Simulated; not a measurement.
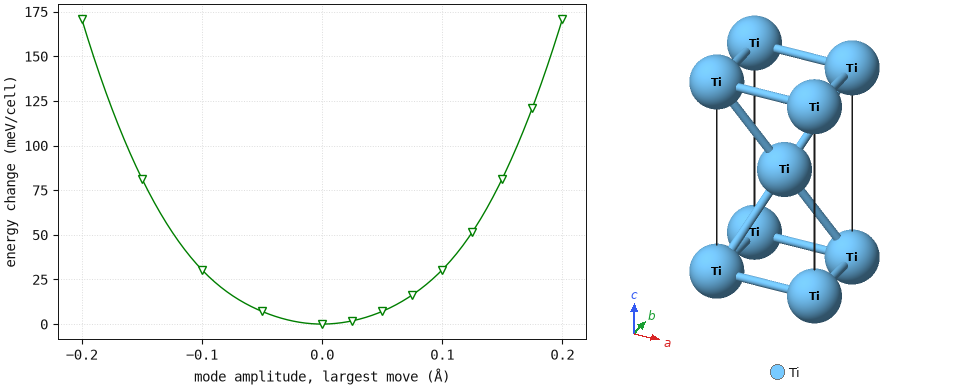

Calculation: a normal mode of the cell frozen into a crystal at growing amplitude, by plane-wave density functional theory with PAW datasets, free energies less that of the undisturbed cell; scalar-relativistic. Level: PBEsol, no spin polarisation.

wave cutoff 420 eV; k mesh 18×18×10; occupations Gaussian; smearing width 0.15 eV; k shift (0, 0, 0) (mesh steps); start as given.

Structure:
```xyz
2
Lattice="-1.6410 1.6410 1.6410 1.6410 -1.6410 1.6410 3.2820 3.2820 0.0000" Properties=species:S:1:pos:R:3 pbc="T T T"
Ti    0.0000    0.0000    0.0000
Ti    1.6410    1.6410    1.6410
```

Displacement pattern for amplitude 1 (x, y, z for each atom, in the order of the cell):
```
atom      x      y     z
 Ti1   0.71   0.71  0.00
 Ti2  -0.71  -0.71  0.00
```

Energy change against mode amplitude for Ti, space group Im-3m (No. 229). The cell is drawn beside the plot.

The points at mode amplitude −0.15, −0.05, 0.1 and 0.2 follow from computed ones by symmetry.

The energy rises on both sides of the starting structure, which is therefore the lowest of these points. The energy change is 170.8 meV/cell at mode amplitude −0.200 Å and 170.8 meV/cell at 0.200 Å; the lowest computed point is at mode amplitude 0.000 Å (0.0 meV/cell), in a single well. The phonon wavenumber is 126 cm⁻¹.

Limits of the calculation: reference crystal is not relaxed.

Run times: 8 of the runs behind this (PBEsol single point; inputs of 2 atoms) took 5.1 to 7.6 s of wall time each (median 5.5 s), on 2 threads of Arm Neoverse V2. Launch command: `dft run input.yaml --threads 2 --pin off --max-ram 5120MiB --backend cpu --events-out ev --progress --plain --runs-dir out`. The hosts were shared, and the program was a development build.
